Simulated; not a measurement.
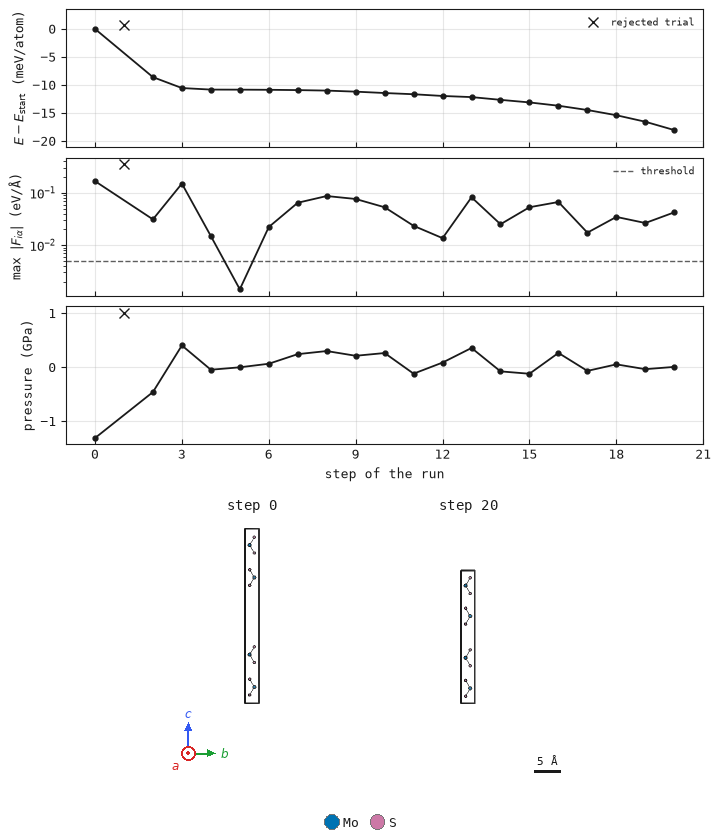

First and last geometry of a relaxation of solid MoS₂ (built on the database structure type), with the history of the run. The picture is a ball-and-stick view of the cell of the calculation, seen along the a axis.

Method: DFT, PBE-D3(BJ), plane waves, PAW. Set-up: plane-wave cutoff 420 eV; k-point mesh 12 × 12 × 2; occupations fermi dirac; smearing width 0.02 eV; no spin polarisation; cell and atoms relaxed; force threshold 0.005 eV/Å.

**Read the history and describe the run.**

The run was cut off at its time limit before the relaxation converged, so the last structure is only a point on the way. The largest moves relative to the cell, 2.07 Å, are those of S atoms. Largest moves by element: S 2.07 Å, Mo 1.69 Å. The drawn cell changes as follows: a = b 3.184 → 3.151 Å (−1.0 %), c 34.479 → 26.238 Å (−23.9 %); the volume changes by −25.5 %. Near-neighbour distances that change, for instance: Mo–S 2.406 → 2.400 Å. The space group stays P-3m1 (No. 164). The energy falls by 18.0 meV per atom in 19 accepted moves (20 points after the start). The largest force component goes from 0.17 to 0.042 eV/Å. Pressure: −1.31 GPa at the start and 0.01 GPa at the end. The line search rejected the trial step at point 1 of the run, counted from 0. The run took 3.5 min on 8 threads of Arm Neoverse N1 (shared host), peak memory 1.5 GiB.

```
step  E − E(0), meV/atom  largest force component, eV/Å  pressure, GPa  volume, Å³/atom      note
   0                0.00                         0.1681          -1.31           25.222          
   1                0.61                         0.3614           1.01           23.154  rejected
   2               -8.60                         0.0312          -0.46           24.154          
   3              -10.55                         0.1507           0.40           23.490          
   4              -10.82                         0.0149          -0.05           23.399          
   5              -10.83                         0.0014           0.00           23.378          
   6              -10.86                         0.0222           0.07           23.294          
   7              -10.91                         0.0648           0.24           22.977          
   8              -11.00                         0.0872           0.30           22.726          
   9              -11.19                         0.0765           0.21           22.379          
  10              -11.43                         0.0531           0.26           21.946          
  11              -11.65                         0.0234          -0.12           21.697          
  12              -11.96                         0.0136           0.09           21.246          
  13              -12.16                         0.0825           0.36           20.931          
  14              -12.65                         0.0251          -0.08           20.620          
  15              -13.11                         0.0532          -0.12           20.327          
  16              -13.70                         0.0670           0.27           19.963          
  17              -14.46                         0.0173          -0.07           19.707          
  18              -15.39                         0.0347           0.05           19.388          
  19              -16.56                         0.0265          -0.04           19.112          
  20              -18.04                         0.0425           0.01           18.802
```
